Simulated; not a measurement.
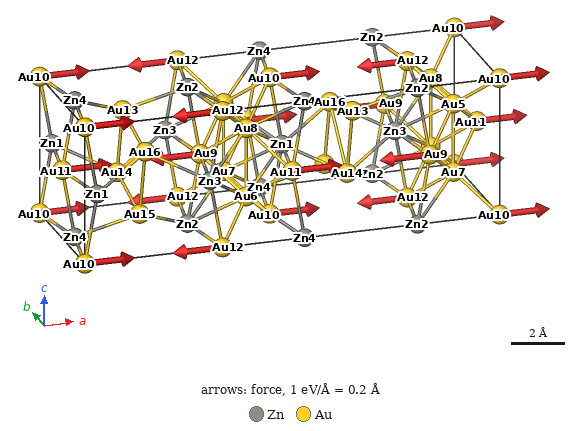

Starting geometry of crystalline ZnAu3 (built on the database_64 type) (coarse preliminary run) with the computed forces as red arrows. A ball-and-stick model of the conventional cell (2 times the calculation's cell) (origin shifted), seen from a free direction. Lengths and directions refer to the drawn axes.

Case: structure reported for this formula (Cmce, No. 64).

These are results of DFT PBE, scalar-relativistic, plane waves, PAW, not measurements. (plane-wave cutoff 420 eV; k-point mesh 4 × 4 × 4; occupations gaussian; smearing width 0.1 eV; no spin polarisation; cell and atoms relaxed; force threshold 0.04 eV/Å; at most 70 steps)

Q: Is this structure relaxed? If not, where do the atoms go?

A: It isn't relaxed: the largest force vector, on Au atoms, is 10.16 eV/Å. The atoms end up moving mostly along the starting forces (cosine between the two patterns 0.99). Over 6 accepted moves (7 points after the start) the energy falls by 826 meV per atom. The largest force component goes from 10 to 0.0052 eV/Å. Pressure: 39.13 GPa at the start and 0.00 GPa at the end. At 1 point the geometry stayed and the basis and grid were re-selected for the new cell (energy shift of 0.4 meV per atom at most each time). The largest moves relative to the cell, 0.79 Å, are those of Au9, Au10, Au11 and Au12. Au11 goes along +a. By element the largest moves are Au 0.79 Å, Zn 0.01 Å. The drawn cell changes as follows: a 16.650 → 16.786 Å (+0.8 %), b 5.585 → 5.719 Å (+2.4 %), c 5.594 → 5.708 Å (+2.0 %); the volume changes by +5.3 %. Some distances before and after: Au5–Au10 2.421 → 2.992 Å, Au5–Au11 2.421 → 2.983 Å, Au10–Au13 3.430 → 2.894 Å, Au13–Au16 2.872 → 2.967 Å. The space group stays Cmce (No. 64).

Time and hardware: the PBE cell relaxation behind this (16 atoms in its input) took 1.9 min (wall time) on 4 threads of Intel Xeon 6975P-C (Granite Rapids), with a peak memory of 1.6 GiB. Launch command: `dft run input.yaml --threads 4 --pin off --max-ram 10240MiB --backend cpu --events-out ev --progress --plain --runs-dir out`. The host was shared, so the time is rough. The program was a development build.
